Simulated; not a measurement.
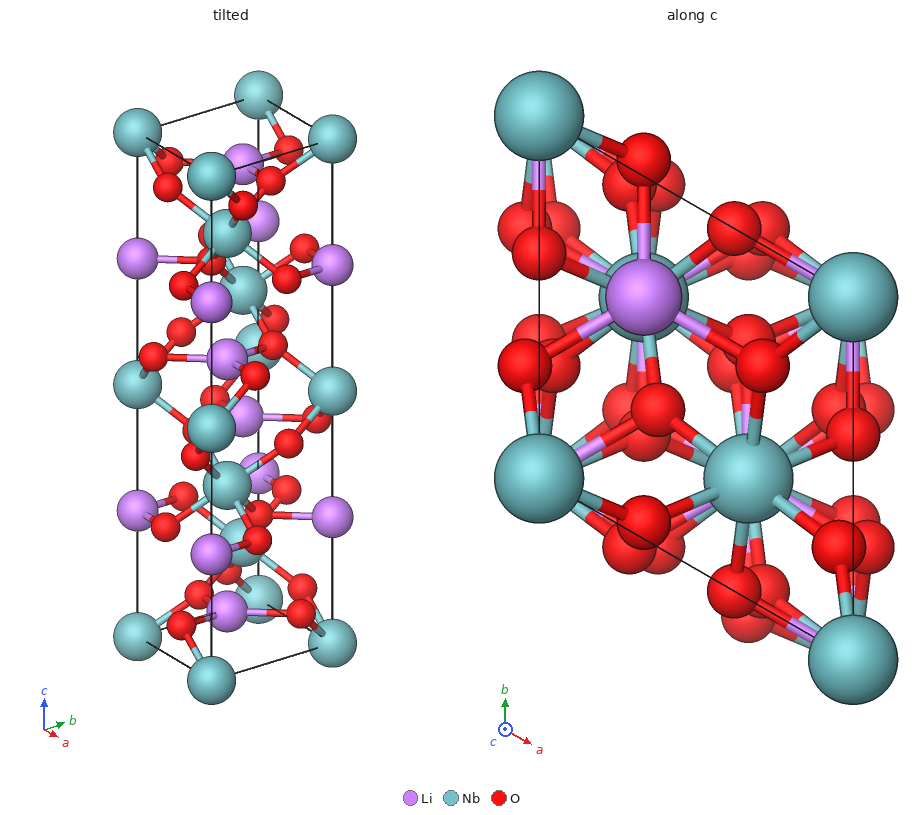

Structure drawing (ball-and-stick), viewed slightly off an axis and along the c axis. Atoms at the boundary of the conventional unit cell (the box) are drawn once for each face, edge or corner they touch.

LiNbO₃, space group R-3c (No. 167), a = 5.184 Å, b = 5.184 Å, c = 13.689 Å, α = 90.00°, β = 90.00°, γ = 120.00°. Starting structure: a structure listed in the Materials Project. Earlier steps of the study, as a rule a relaxation of our own, may have changed the cell and positions, so they can lie some per cent off the listed ones. A calculation with the program used it as input.

This one geometry was computed with an electronic-structure code (DFT, plane waves, PAW) at five levels of theory: PBE with spin-orbit coupling, HSE06, PBE0, r2SCAN and PBE. It was relaxed beforehand with r2SCAN.

> Which level gives the highest pressure at this volume, and what does that say about its equilibrium volume?

Highest: PBE with spin-orbit coupling (4.1 GPa) and PBE (4.2 GPa), which points to the largest equilibrium volume. Lowest, with the smallest volume: HSE06 (-3.1 GPa) and PBE0 (-3.1 GPa). Levels within 0.5 GPa of each other can't be told apart.

> How does the band gap change with the level of theory?

PBE with spin-orbit coupling: a gap of 2.58 eV, indirect; PBE: a gap of 2.58 eV, indirect; r2SCAN: a gap of 2.97 eV, indirect; HSE06: a gap of 3.94 eV, indirect; PBE0: a gap of 4.68 eV, indirect.

> Collect the results in a table.

| level | cutoff (eV) | k-mesh of the run's cell | gap (eV) | pressure (GPa) |
| --- | --- | --- | --- | --- |
| PBE with spin-orbit coupling | 420 | 6×6×6 | 2.58 | 4.1 |
| HSE06 | 420 | 4×4×4 | 3.94 | -3.1 |
| PBE0 | 420 | 4×4×4 | 4.68 | -3.1 |
| r2SCAN | 500 | 6×6×6 | 2.97 | 0.0 |
| PBE | 420 | 6×6×6 | 2.58 | 4.2 |

Gaps are taken on the k-mesh, the band path or extra points of each run.

Timing: 5 timed runs behind this (inputs of 10 atoms) took 3.9 to 89 s of wall time each (median 23 s), on 4 threads of Arm Neoverse V2. For example: PBE band structure, 3.9 s; r2SCAN single point, 5.5 s; PBE0 single point, 84 s; HSE06 single point, 89 s. Launch command: `dft run input.yaml --threads 4 --pin off --max-ram 6451MiB --backend cpu --events-out ev --progress --plain --runs-dir out`. The times give a sense of scale, and aren't a controlled comparison. The hosts were shared, so the times are rough. The program was a development build.
